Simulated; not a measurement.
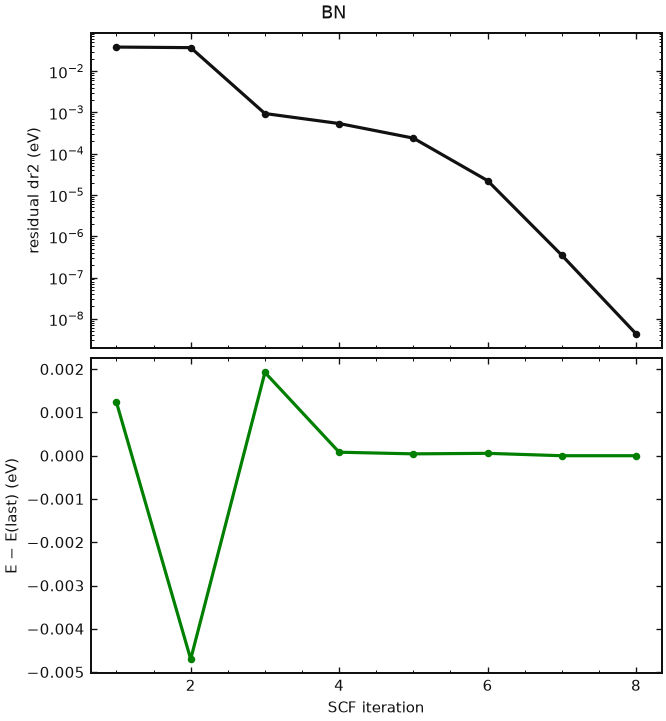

The plot shows the SCF iterations of a calculation: density residual dr2, Harris–Foulkes energy less its last value. The starting density is a sum of atomic densities corrected by a trained network.

BN (4 atoms in the cell), run with an electronic-structure code.

```
crystal:
  lattice:
    - [4.35756299, 0.0, 0.0]
    - [-2.17878149, 3.77376024, 0.0]
    - [0.0, 0.0, 11.50370594]
  atoms:
    - { symbol: B, position: [0.3333333333, 0.6666666667, 0.25] }
    - { symbol: B, position: [0.6666666667, 0.3333333333, 0.75] }
    - { symbol: "N", position: [0.3333333333, 0.6666666667, 0.75] }
    - { symbol: "N", position: [0.6666666667, 0.3333333333, 0.25] }
basis:
  ecutwfc: 420
kpoints:
  mp_grid: { grid: [12, 12, 4] }
hamiltonian:
  xc: pbe
  dispersion: d3bj
scf:
  occupations: { method: gaussian, width: 0.05 }
  max_iter: 75
output:
  forces: true
  eigenvalues: true
  stress: true
```

Run as:
```bash
dft run input.yaml --threads 2 --pin off --max-ram 5120MiB --backend cpu --events-out ev --progress --plain --runs-dir out
```

Q: Was self-consistency reached?

A: Converged, in 8 iterations. The residual falls almost steadily, with no more than small rises or pauses.

Q: Is anything amiss with this input?

A: The input holds a fault (a lattice typed in bohr). The SCF closed all the same, which doesn't make the results meaningful for the real system.

Run time: the run behind this (4 atoms in its input) needed 10 s (wall time) on 2 threads of Intel Xeon at 2.5 GHz (Skylake/Cascade Lake), with a peak memory of 0.48 GiB. The host was shared with other jobs. The program was a development build.
